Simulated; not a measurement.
Ge

Input file:

```
crystal:
  lattice:
    - [0.0, 2.88574, 5.115665]
    - [2.630497, 0.0, 5.115665]
    - [2.630497, 2.88574, 0.0]
  atoms:
    - { symbol: Ge, position: [0.72649, 0.27351, 0.72649] }
    - { symbol: Ge, position: [0.27351, 0.72649, 0.27351] }
    - { symbol: Ge, position: [0.218133, 0.218133, 0.781867] }
    - { symbol: Ge, position: [0.781867, 0.781867, 0.218133] }
hamiltonian:
  xc: { exchange: pbe, correlation: pbe, exx: { coeff: 0.4, omega: 0.2 } }
  pseudopotentials: { kind: paw }
kpoints:
  mp_grid: { grid: [4, 4, 4] }
scf:
  occupations: { method: fermi_dirac, width: 0.05 }
output:
  forces: true
  stress: true
  eigenvalues: true
  write_density: true
  write_potential: true
  elf: true
  volumetric_format: npy
```

Launched as:

```sh
dft run input.yaml --threads 2 --pin off --max-ram 5632MiB --backend cpu --events-out ev --progress --plain --runs-dir out
```

Below, planes, directions and counts refer to the conventional cell (a = 5.26 Å, b = 5.77 Å, c = 10.23 Å, α = 90.00°, β = 90.00°, γ = 90.00°).

Space group Fmmm; a cell that goes back to a database of computed crystals (as listed there, or changed since), not necessarily the ambient phase; computed pressure about −5 GPa in this cell.

Computed with an electronic-structure code, Kohn-Sham DFT of a periodic cell, HSE06 form with a typed share of exact exchange, built-in PAW.

In a PAW calculation such maps are meaningful between the atoms, not at the nuclei.

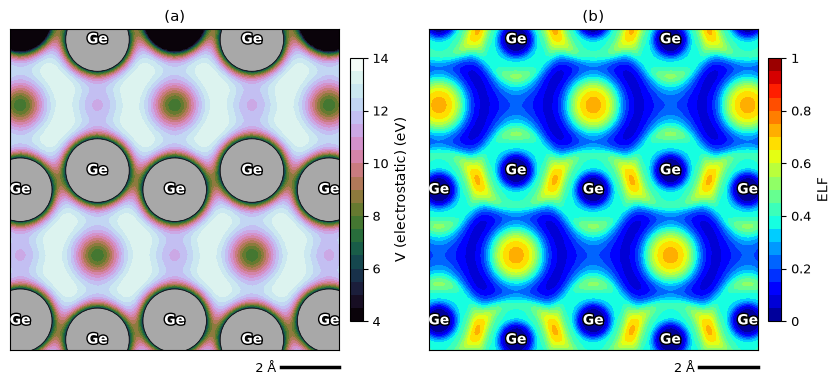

Figure 1. (a) electrostatic potential energy of an electron; (b) electron localisation function on the (010) plane of the conventional cell. Grey discs cover the atomic cores in the potential map.

Question: What do the fields say about this system?

Answer:
- Atoms in the plane: Ge.
- Ge–Ge (2.71 Å): the ELF peaks at about 0.70 between the atoms.
- Outside the cores the potential energy rises away from the atoms and is highest about 2.0 Å from the nearest atoms; its zero is arbitrary.

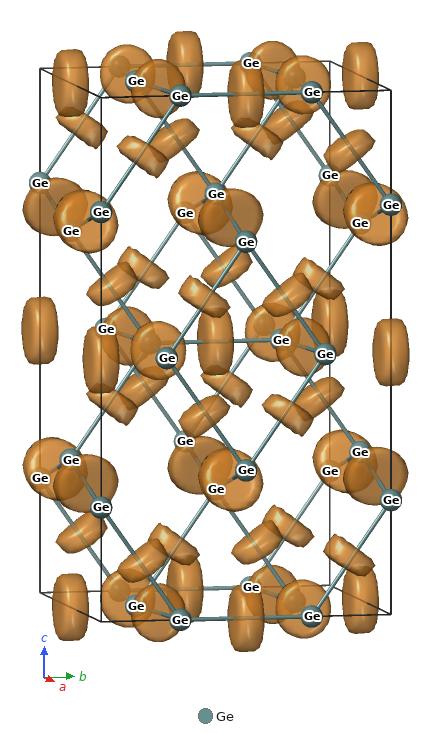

Figure 2. Isosurface of the electron localisation function at 0.55 (orange), seen slightly off an axis. Only the valence region is drawn (cores and ρ < 0.01 e/Å³ removed). Sticks mark near contacts.

Question: What do the ELF domains correspond to?

Answer: The surface consists of 36 regions between bonded Ge–Ge atoms, counted in one cell of 16 atoms. Regions shared between cells count once. Profiles from the grid: Ge–Ge (2.61 Å): the ELF peaks at about 0.70 between the atoms.

Question: Metal or insulator at this level of theory?

Answer: It is gapless in this calculation (a metal or semimetal).

Run time: a run of the calculation behind this (4 atoms in its input) took 83 s on 2 threads of Intel Xeon at 2.7 GHz, with a peak memory of 1.4 GiB. The host was shared, so the time is rough. The program was a development build.
